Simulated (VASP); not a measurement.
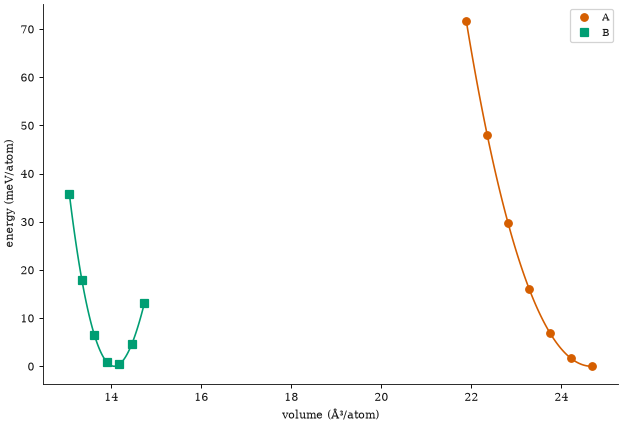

The figure compares two calculations of the energy against volume, each curve from its own zero. The first is for TmAs, space group Fm-3m (No. 225).

The cell holds 2 atoms.

Computed with VASP 6.6.1: plane-wave DFT, collinear spins; energies at scaled volumes of the given cell, shape and fractions fixed, counted from the fit's minimum, third-order Birch-Murnaghan fit. Level: PBE, collinear spin.

```tsv
setting	value
k mesh	8×8×8
occupations	Fermi–Dirac
smearing width	0.05 eV
potentials	VASP PAW PBE potentials, recommended
wave cutoff	520 eV
```

In the second, As is replaced by N on all its sites, which gives TmN in the same structure. The second calculation uses k mesh 10×10×10.

Question: Which of A and B is the second calculation, and what did the change do?

Answer: B. The equilibrium volume falls from 24.67 to 14.06 Å³/atom (−43 %) and the bulk modulus rises from 59.9 to 142.7 GPa (+138 %).

For TmAs, limits of the calculation: the fit and the printed pressures may not fully agree, or the minimum may lie near the end of the range; may lie on a higher state.

For TmN, limits of the calculation: may lie on a higher state.

V0 and the bulk modulus come from third-order Birch–Murnaghan fits.

Wall times with 2 atoms in the input: PBE single point (2 runs), 2.9 to 3.7 min each; PBE equation of state (14 runs), 2.2 to 29 min each. They ran on one MPI rank of Intel Xeon 6975P-C (Granite Rapids) or Intel Xeon Platinum 8488C (Sapphire Rapids). Launch command: `mpirun -np 1 vasp_std > vasp.out`. Each time covers all that its run computed. The hosts were shared with other jobs.
